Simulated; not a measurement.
W₃O

Input file:

```
crystal:
  lattice:
    - [4.8845028706, 0.0, 0.0]
    - [0.0, 4.8845028706, 0.0]
    - [0.0, 0.0, 4.8845028706]
  atoms:
    - { symbol: W, position: [0.499891367, 0.75, 0.0] }
    - { symbol: W, position: [0.000108633, 0.499891367, 0.75] }
    - { symbol: W, position: [0.25, 0.000108633, 0.5] }
    - { symbol: W, position: [0.499891367, 0.25, 0.0] }
    - { symbol: W, position: [0.000108633, 0.499891367, 0.25] }
    - { symbol: W, position: [0.75, 0.000108633, 0.5] }
    - { symbol: O, position: [0.495295126, 0.495295126, 0.5] }
    - { symbol: O, position: [0.004704874, 0.004704874, 0.0] }
basis:
  ecutwfc: 420
kpoints:
  mp_grid: { grid: [8, 8, 8] }
hamiltonian:
  xc: pbe
scf:
  occupations: { method: gaussian, width: 0.15 }
output:
  forces: true
  stress: true
  eigenvalues: true
  write_density: true
  write_potential: true
  elf: true
  volumetric_format: npy
```

Command:

```sh
dft run input.yaml --threads 2 --pin off --max-ram 5120MiB --backend cpu --events-out ev --progress --plain --runs-dir out
```

Below, planes, directions and counts refer to the conventional cell (a = 4.88 Å, b = 6.91 Å, c = 6.91 Å, α = 90.00°, β = 90.00°, γ = 90.00°).

Space group Ama2; a cell that goes back to a database of computed crystals (as listed there, or changed since), not necessarily the ambient phase.

Computed with DFT PBE, scalar-relativistic, plane waves, PAW.

What will maps of the valence pseudo-density and electron localisation function show?

W–W (2.44 Å): ρ is about 0.7 e/Å³ halfway; the ELF is about 0.40 at the midpoint.
W–O (2.71 Å): the density is about 0.21 e/Å³ at the midpoint; the ELF is about 0.10 at the midpoint (no localised pair shows between them).
W–O (2.75 Å): ρ is about 0.2 e/Å³ halfway; the ELF is about 0.10 at the midpoint (no shared electron pair shows on this line).

Does the calculation give a band gap?

It has no gap at the Fermi level in this calculation; for some compounds with open d or f shells that is a failure of the functional, or of the magnetic order tried, and not a property.

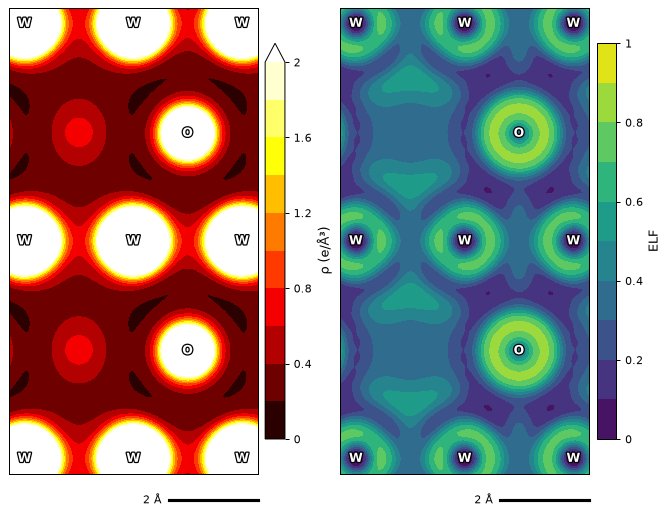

Computed valence pseudo-density and electron localisation function on the (011̄) plane of the conventional cell, in this order. 

Core electrons are frozen (PAW), and the valence fields are smoothed inside the atomic spheres.

Cost: the PBE single point behind this (8 atoms in its input) took 72 s (wall time) on 2 threads of Intel Xeon at 2.5 GHz (Skylake/Cascade Lake), with a peak memory of 0.73 GiB. The host was shared with other jobs. The program was a development build.
